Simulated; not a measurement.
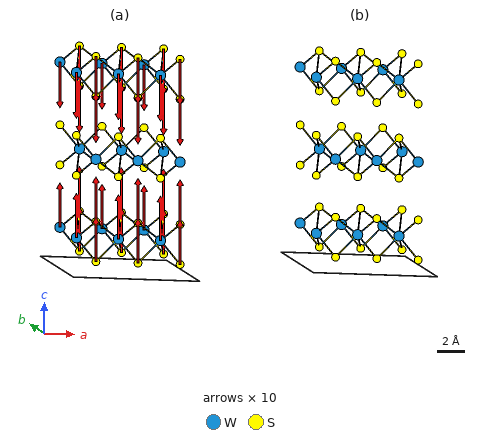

The structure of solid WS2 (set up in P3m1) before (left) and after (right) a relaxation, at one scale. The red arrows give the displacements (the part carried along by the change of the cell is left out), 10 times their true length.

Style: ball-and-stick. Shown: the 3 × 2 repeat of the cell, outlined in the plane, without the vacuum, slightly off an axis.

Level of theory: DFT LDA, scalar-relativistic, plane waves, PAW. Settings: plane-wave cutoff 420 eV; k-point mesh 12 × 12 × 1; occupations gaussian; smearing width 0.02 eV; no spin polarisation; cell and atoms relaxed; force threshold 0.005 eV/Å; at most 80 steps.

Describe what moved and what it gained.

The largest moves relative to the cell and the layer's centre, 0.37 Å, are those of W and S atoms. By element the largest moves are S 0.37 Å, W 0.36 Å. In the plane the drawn cell goes a 9.549 → 9.379 Å (−1.8 %), b 6.366 → 6.253 Å (−1.8 %). Near-neighbour distances that change, for instance: W–W 3.183 → 3.126 Å, S–W 2.410 → 2.387 Å. Within 0.06 Å the space group is P-6m2 at the start and P-6m2 at the end; at a tighter tolerance it can be lower. The energy falls by 0.158 eV per cell of the calculation in 3 accepted moves (5 points after the start). Largest force component: 0.4 eV/Å at the start, 0.0024 eV/Å at the end. The line search rejected the trial step at point 1 of the run, counted from 0. The SCF was repeated once at an unchanged geometry on a basis and grid sized afresh for the cell, which shifted the energy by 1.7 meV per cell of the calculation at most.

Limits of the set-up: without a dispersion correction the spacing of layers or molecules that only dispersion holds together is unreliable.

Cost: the LDA cell relaxation behind this (9 atoms in its input) took 26 s of wall time on 4 threads of virtual AMD Turin (Zen 5), with a peak memory of 0.74 GiB. Command: `dft run input.yaml --threads 4 --pin off --max-ram 12288MiB --backend cpu --events-out ev --progress --plain --runs-dir out`. The host was shared, and the program was a development build.
